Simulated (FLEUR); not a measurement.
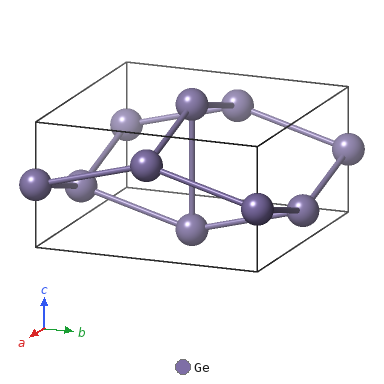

System: Ge, space group I4_1/amd (No. 141). The picture shows the conventional cell.

Starting cell:
```yaml
crystal:
  lattice:
    - [-2.57449, 2.57449, 1.39741]
    - [2.57449, -2.57449, 1.39741]
    - [2.57449, 2.57449, -1.39741]
  atoms:
    - { symbol: Ge, position: [0.50000, 0.50000, 0.00000] }
    - { symbol: Ge, position: [0.25000, 0.75000, 0.50000] }
```

Calculation (FLEUR MaX-R8.1 (later development tree)): all-electron LAPW DFT, no spin polarisation; energies at scaled volumes of the given cell, shape and fractions fixed, counted from the fit's minimum, third-order Birch-Murnaghan fit. Level: PBEsol.

k mesh 11×11×11; occupations Fermi–Dirac; smearing width 0.05 eV; potentials all electron; program settings basis FLAPW, kmax 4.34 1/bohr.

What does the calculation give for the energy against volume? The volume takes the values 17.41, 17.78, 18.15, 18.52, 18.89, 19.27, 19.64 Å³/atom.

A third-order Birch–Murnaghan fit gives V0 = 18.39 Å³/atom, B0 = 78.5 GPa and B′ = 4.3. The energy is 13.92 meV/atom at volume 17.41 Å³/atom and 18.51 meV/atom at 19.64 Å³/atom; the lowest computed point is at volume 18.52 Å³/atom (0.26 meV/atom).

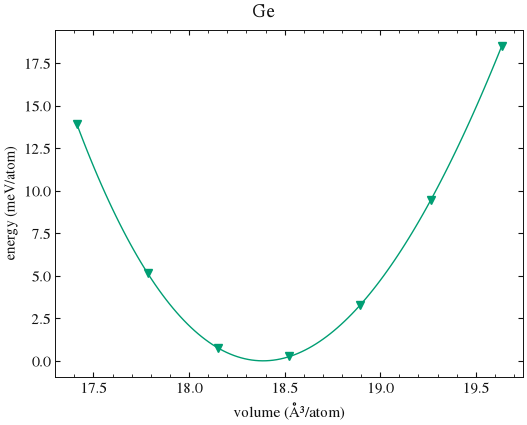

Caveats: the atomic fractions, and in a volume scan the shape, are frozen while scaling, which makes layered, chain and framework solids too stiff.
